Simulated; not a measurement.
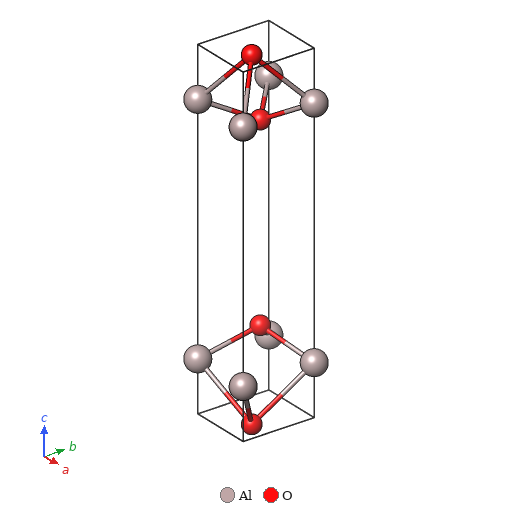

System: Al₂O₃, space group P-6m2 (No. 187). The picture shows the cell.

Starting cell:
```yaml
crystal:
  lattice:
    - [2.86231, 0.00000, 0.00000]
    - [-1.43115, 2.47883, 0.00000]
    - [0.00000, 0.00000, 9.31962]
  atoms:
    - { symbol: Al, position: [0.00000, 0.00000, 0.14876] }
    - { symbol: Al, position: [0.00000, 0.00000, 0.85124] }
    - { symbol: O, position: [0.33333, 0.66667, 0.22158] }
    - { symbol: O, position: [0.66667, 0.33333, 0.00000] }
    - { symbol: O, position: [0.33333, 0.66667, 0.77842] }
```

Computed with an electronic-structure code: one atom of a crystal moved along a line, all else fixed, by plane-wave density functional theory with PAW datasets, free energies less that of the undisturbed cell; scalar-relativistic. Level: PBEsol, no spin polarisation.

- wave cutoff: 420 eV
- k mesh: 12×12×4
- occupations: Gaussian
- smearing width: 0.05 eV
- k shift: (0, 0, 0) (mesh steps)
- start: relaxed
- moved atom: 4
- direction: (0, 1, 0) (Cartesian unit vector)

What does the calculation give for the energy change and force along the direction (sum over moved atoms) against displacement? The displacement takes the values −0.4500, −0.3375, −0.2250, −0.1125, 0.0000, 0.1125, 0.2250, 0.3375, 0.3938, 0.4500 Å.

The energy rises on both sides of the starting structure, which is therefore the lowest of these points. The energy change is 0.3801 eV/cell at displacement −0.4500 Å and 0.2995 eV/cell at 0.4500 Å; the lowest computed point is at displacement 0.0000 Å (0.0000 eV/cell), in a single well. The force along the direction (sum over moved atoms) falls from 1.73 eV/Å at displacement −0.4500 Å to −1.33 eV/Å at 0.4500 Å, and changes sign near 0.00 Å. The harmonic force constant k (E = k x²/2 near the start) is 3.38 eV/Å².

```json
{"displacement (Å)": "-0.4500", "energy change (eV/cell)": "0.3801", "force along the direction (sum over moved atoms) (eV/Å)": "1.73"}
{"displacement (Å)": "-0.3375", "energy change (eV/cell)": "0.2106", "force along the direction (sum over moved atoms) (eV/Å)": "1.28"}
{"displacement (Å)": "-0.2250", "energy change (eV/cell)": "0.0916", "force along the direction (sum over moved atoms) (eV/Å)": "0.83"}
{"displacement (Å)": "-0.1125", "energy change (eV/cell)": "0.0222", "force along the direction (sum over moved atoms) (eV/Å)": "0.40"}
{"displacement (Å)": "0.0000", "energy change (eV/cell)": "0.0000", "force along the direction (sum over moved atoms) (eV/Å)": "0.00"}
{"displacement (Å)": "0.1125", "energy change (eV/cell)": "0.0205", "force along the direction (sum over moved atoms) (eV/Å)": "-0.36"}
{"displacement (Å)": "0.2250", "energy change (eV/cell)": "0.0786", "force along the direction (sum over moved atoms) (eV/Å)": "-0.67"}
{"displacement (Å)": "0.3375", "energy change (eV/cell)": "0.1708", "force along the direction (sum over moved atoms) (eV/Å)": "-0.97"}
{"displacement (Å)": "0.3938", "energy change (eV/cell)": "0.2302", "force along the direction (sum over moved atoms) (eV/Å)": "-1.14"}
{"displacement (Å)": "0.4500", "energy change (eV/cell)": "0.2995", "force along the direction (sum over moved atoms) (eV/Å)": "-1.33"}
```

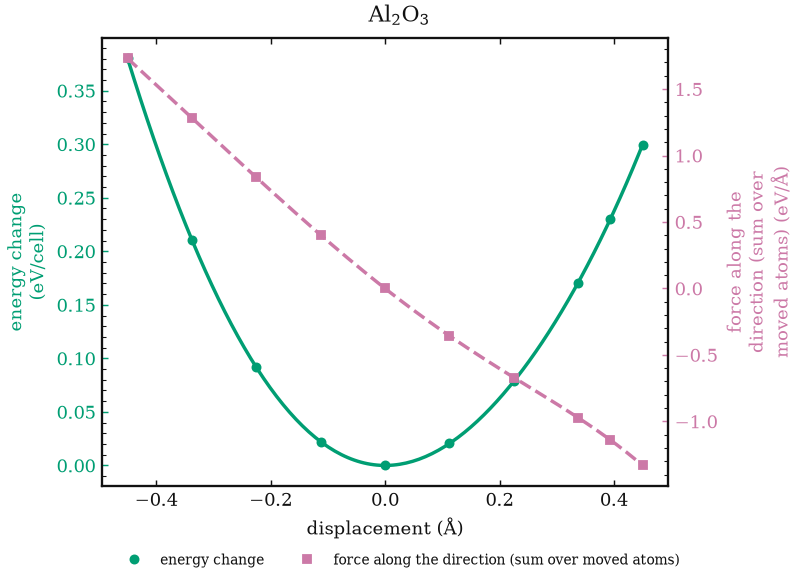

Timing: 10 of the runs behind this (PBEsol single point; inputs of 5 atoms) needed 6.4 to 20 s of wall time each (median 14 s), on one thread of Intel Xeon Platinum 8259CL (Skylake/Cascade Lake). Launch command: `dft run input.yaml --threads 1 --pin off --max-ram 2560MiB --backend cpu --events-out ev --progress --plain --runs-dir out`. The hosts were shared, and the program was a development build.
